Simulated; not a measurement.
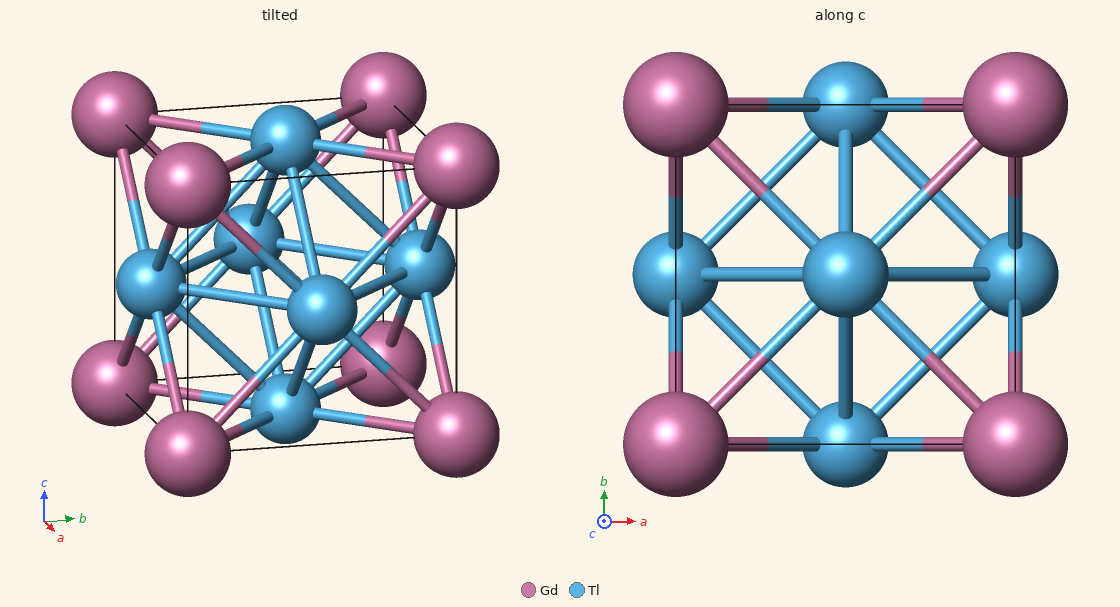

Crystal structure, ball-and-stick style, seen slightly off an axis and along the c axis. The lines enclose the conventional unit cell; boundary atoms appear with their images. Cell: a = 4.70 Å, b = 4.70 Å, c = 4.70 Å, α = 90.00°, β = 90.00°, γ = 90.00°.

Provenance: a structure as deposited in the Crystallography Open Database, scaled to 100.4 % of the listed volume; not relaxed. An electronic-structure calculation with the program was run on it.

Q: In words:

A: The solid is GdTl$_{3}$. Space group: Pm-3m (No. 221). Lattice: primitive cubic. This arrangement goes by the name Cu₃Au (L1₂) type. In the cell are 1 Gd, 3 Tl, which makes 1 formula unit. Around each Gd lie twelve Tl in a cuboctahedral arrangement at about 3.3 Å. Each Tl has eight Tl and four Gd in a cuboctahedral arrangement (about 3.3 Å to Tl, 3.3 Å to Gd). The bonds build a three-dimensional framework.

Computational set-up: DFT, PAW plane waves, PBE, plane waves up to 420 eV, k-points about 0.27 Å⁻¹ apart, Fermi-Dirac smearing of 0.1 eV, collinear spins.

Q: Which atoms carry magnetic moments in this run, and how do they order?

A: The state reached is antiferromagnetic. Sizes: Gd 7.0 μB; net moment 0.0 μB in the run's cell of 8 atoms.

Q: Is it conducting or gapped at this level?

A: A metal: bands cross the Fermi level.

Q: What are the atomic charges by Bader's partition?

A: Gd +1.30 e; Tl -0.43 e.

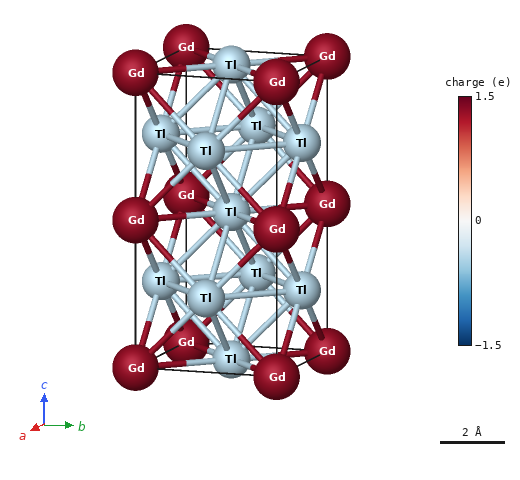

The atoms coloured by those charges. The run's cell of 8 atoms is drawn, so axes and origin can differ from the first picture.

Q: Is the structure relaxed at this level of theory?

A: No. All forces vanish to within 0.01 eV/Å. The pressure is 3.8 GPa, so the cell would expand.

Run time: the run behind this (8 atoms in its input) needed 5.2 min of wall time on one thread (processor not recorded). The program was a development build.
